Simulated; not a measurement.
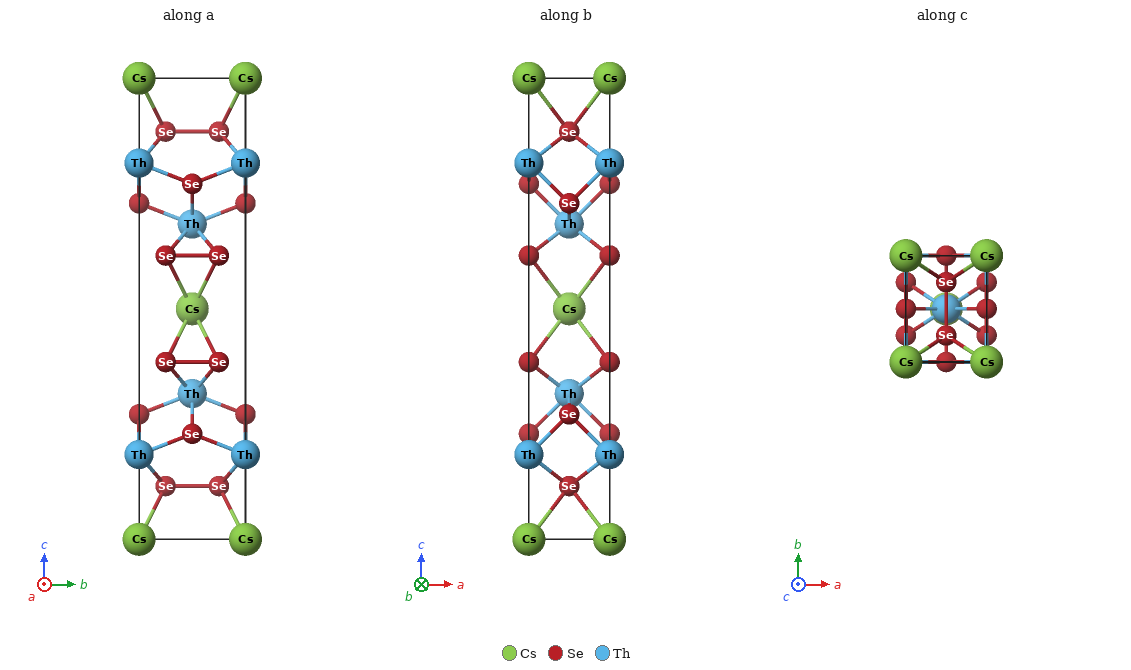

The image is a ball-and-stick drawing of a crystal, viewed along the a axis, along the b axis and along the c axis. One conventional unit cell is outlined, and atoms on its boundary appear in each equivalent place.

Lattice: a = 4.18 Å, b = 5.52 Å, c = 23.90 Å, α = 90.00°, β = 90.00°, γ = 90.00°.

Counted as bonded: Cs–Se up to 4.70 Å, Se–Se up to 2.78 Å, Se–Th up to 3.77 Å (cut-off distances).

The composition is CsTh2Se6.

### Which Bravais lattice does it have?

Body-centred orthorhombic.

### Which of the 230 space groups is it?

Immm (No. 71), with Cs on 2a, Se on 4j, Se on 8l and Th on 4i.

The initial geometry was a structure listed in the Materials Project. It was relaxed at fixed volume with DFT PBEsol, scalar-relativistic, plane waves, PAW.

The PBEsol fixed-volume relaxation behind this (9 atoms in its input) took 2 min of wall time on 8 threads of Arm Neoverse N1, with a peak memory of 2.1 GiB. The host was shared with other jobs. The program was a development build.
